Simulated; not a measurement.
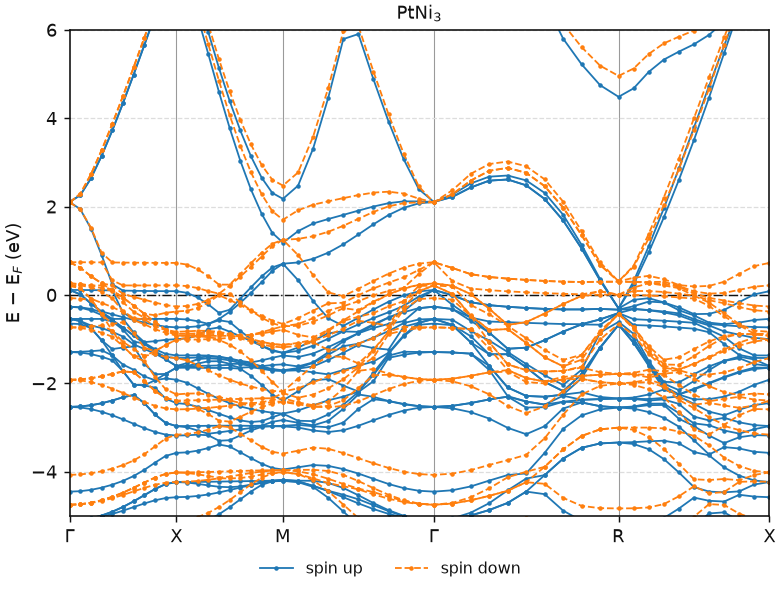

Band structure. Energies are counted from the Fermi level.

System: PtNi$_{3}$, space group Pm-3m, 4 atoms in the cell; cubic a = 3.625 Å.

Method: PBEsol, all-electron LAPW, collinear spin, ferromagnetic start, no spin-orbit coupling, 7×7×7 k mesh, Fermi-Dirac smearing of 0.05 eV.

Question: Does this material conduct, going by its bands?

Answer: A metal: bands cross the Fermi level along this path.

Question: Which levels at Γ lie nearest to the Fermi level?

Answer: At Γ the nearest levels lie 0.07 eV below and 0.11 eV above the Fermi level.

The run ends ferromagnetic, with 2.08 μB a cell. Spin-orbit coupling is left out, which matters for Pt. The magnetic state is the one that this start led to; another may lie lower. The k mesh is thin for a metal, so its Fermi level is uncertain. The cell is at −5 GPa in this functional. The cell comes from a database of computed structures, and whether it is the stable form of this composition wasn't checked. Bands are joined in order of energy, so crossings between the computed points show as kinks or gaps.

Time and hardware: the PBEsol band structure behind this (4 atoms in its input) took 21 s on 4 threads of Arm Neoverse V2, with a peak memory of 0.56 GiB. Launch command: `dft run input.yaml --threads 4 --pin off --max-ram 12288MiB --backend cpu --events-out ev --progress --plain --runs-dir out`. The host was shared with other jobs. The program was a development build.
